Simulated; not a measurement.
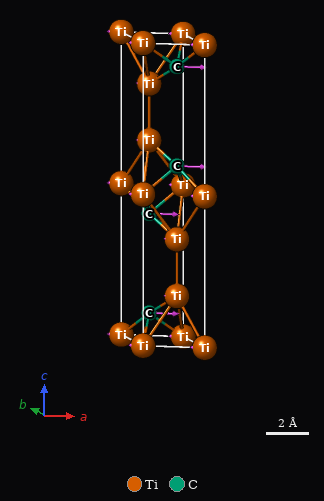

Phonons of a crystal of Ti3C2, at the zone centre. The optical levels lie at 40i (×2), 132, 153 (×2), 164 (×2), 239, 279, 282 (×2), 286 (×2), 384, 395, 577, 578, 644 (×2), 647 (×2), 650 (×2), 652 (×2), 670, 677 cm⁻¹. One mode is drawn. The pink arrows are the displacements of the atoms (eigenvector over the root of the mass), of arbitrary overall length and sign. A ball-and-stick model of the cell of the calculation, seen slightly off an axis.

These are results of DFT PBEsol, scalar-relativistic, plane waves, PAW, not measurements. (plane-wave cutoff 420 eV; k-point mesh 18 × 18 × 4; occupations gaussian; smearing width 0.15 eV; no spin polarisation)

> To which level does it belong?

The level at 650 cm⁻¹. This is the E₁u mode (doubly degenerate; one member of the set is drawn), optical level 15 of 18, counted from below (1 lower level is imaginary, so the structure is unstable), infrared-active by symmetry. The C sublattice moves against the Ti (2a) and Ti (4f) sublattices, along a; the kinetic energy is shared as C 85 %, Ti 15 %. In this calculation the crystal has no gap, so free carriers would screen its infrared response.

Cost: the PBEsol phonon run behind this took 8.5 min of wall time on 2 threads of Arm Neoverse V2, with a peak memory of 1.9 GiB. Launch command: `dft run input.yaml --threads 2 --pin off --max-ram 5120MiB --backend cpu --events-out ev --progress --plain --runs-dir out`. The host was shared, and the program was a development build.
